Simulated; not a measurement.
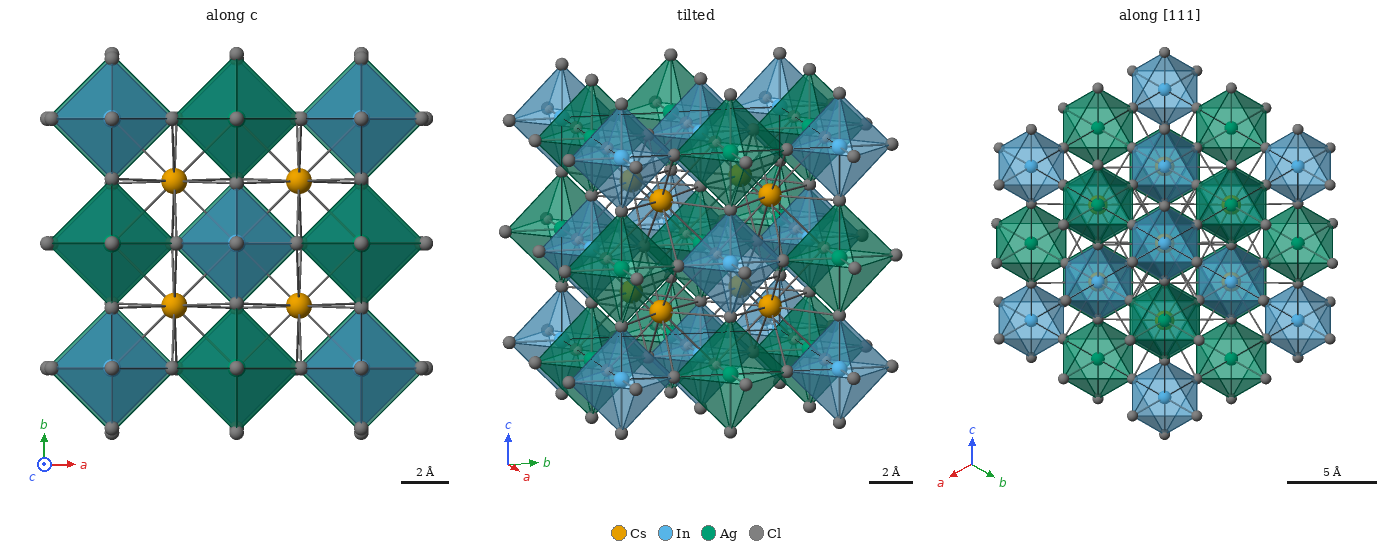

Drawn in the polyhedral manner and seen along the c axis, slightly off an axis and along [111]. The parallelepiped is the conventional unit cell. A few atoms beyond the faces are included.

Counted as bonded: Ag–Cl up to 3.21 Å, Cl–Cs up to 4.50 Å, Cl–In up to 3.17 Å (cut-off distances).

The composition is Cs$_{2}$InAgCl$_{6}$.

**Which structure type is it?**

Double perovskite (elpasolite, K₂NaAlF₆ type).

**To which atoms is each Cs bonded?**

Each Cs has twelve Cl in a cuboctahedral arrangement at about 3.8 Å.

**How do the coordination polyhedra connect to each other, and what are they?**

The polyhedra are AgCl6 octahedra and InCl6 octahedra; they share corners.

Its origin is a measured structure from the Crystallography Open Database. Earlier steps of the study may have refined or changed the cell and positions. It went into a calculation with the program.

Run time: a run of the PBEsol single point behind this (10 atoms in its input) took 90 s of wall time on 2 threads of Arm Neoverse V1, with a peak memory of 1.3 GiB. The host was shared, and the program was a development build.
